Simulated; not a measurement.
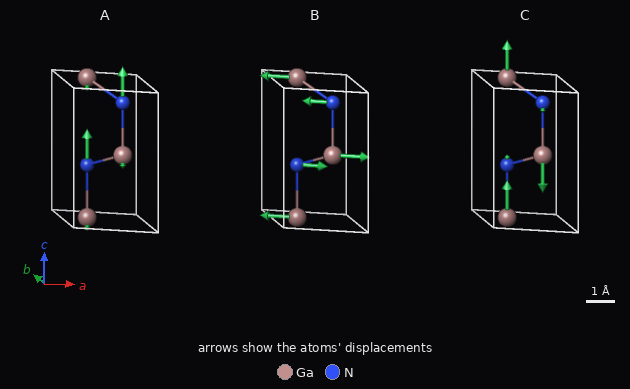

Three optical modes of a crystal of GaN relaxed at 8 GPa at the zone centre, in no order (one member of each degenerate set). The green arrows are the displacements of the atoms (eigenvector over the root of the mass), of arbitrary overall length and sign. The picture is a ball-and-stick view of the cell of the calculation, seen slightly off an axis.

Computed with DFT PBE, scalar-relativistic, plane waves, PAW. Settings: plane-wave cutoff 420 eV; k-point mesh 12 × 12 × 6; occupations fixed; target pressure 8 GPa; no spin polarisation.

Frequencies are those without the non-analytic (LO–TO) term.

Q: Order them from the lowest to the highest frequency (imaginary ones first).

A: B (134 cm⁻¹), C (333 cm⁻¹), A (536 cm⁻¹). B, E₂: All motion is along a; atoms of one kind move against one another, with no net shift of any sublattice; it mainly bends the Ga–N bonds; the kinetic energy is shared as Ga 88 %, N 12 %. C, B₁: All motion is along c; atoms of one kind move against one another, with no net shift of any sublattice. A, A₁: The N sublattice moves against the Ga sublattice, along c; it stretches short Ga–N bonds (1.95 Å); the kinetic energy is shared as N 83 %, Ga 17 %.

Run time: the PBE phonon run behind this took 1.7 min of wall time on one thread of AMD EPYC 9R45 (Zen 5), with a peak memory of 1.4 GiB. The command was `dft run input.yaml --threads 1 --pin off --max-ram 3072MiB --backend cpu --events-out ev --progress --plain --runs-dir out`. The host was shared, and the program was a development build.
